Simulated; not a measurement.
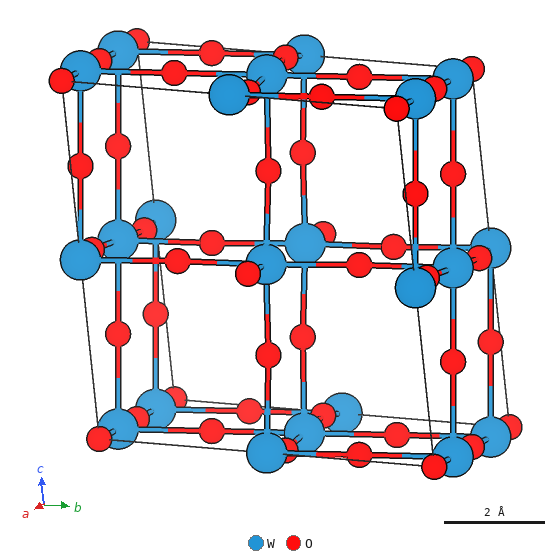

Ball-and-stick drawing of the structure, looking slightly off an axis. The lines enclose the supercell; boundary atoms appear with their images. The host is WO$_{3}$, in a cell of 32 sites, and the cell is neutral.

**What kind of defect was put in?**

An oxygen vacancy. Around the empty site lie two W at about 2.0 Å.

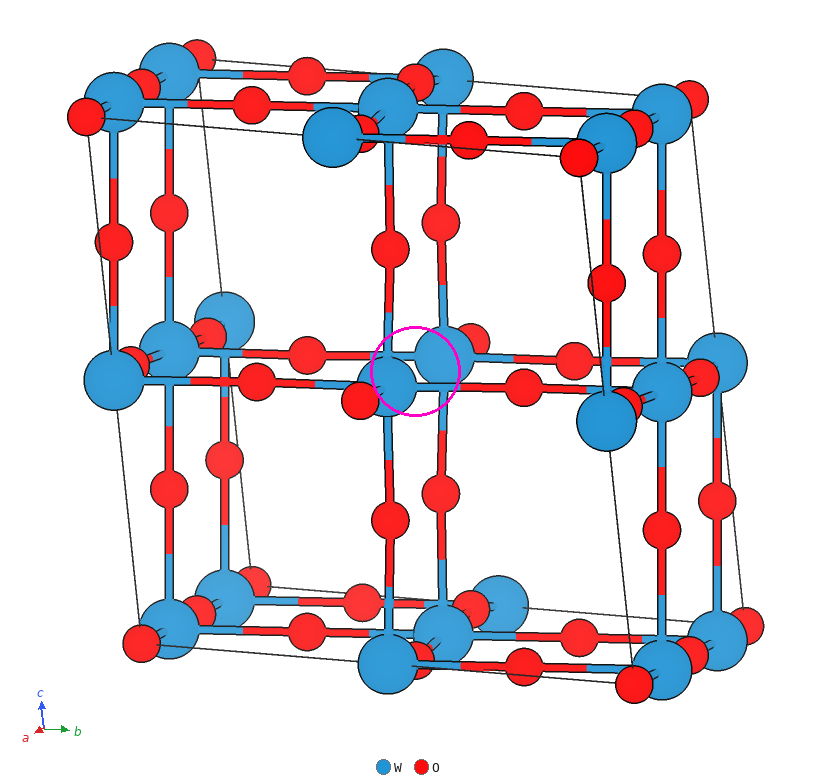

The same cell with a ring at the defect's site.

The atoms were relaxed in the host's cell with the program, DFT PBE, scalar-relativistic, plane waves, PAW.

The PBE relaxation behind this (31 atoms in its input) took 50 s of wall time on 4 threads of Arm Neoverse V2, with a peak memory of 1.5 GiB. The machine was shared, so the time is rough. The program was a development build.
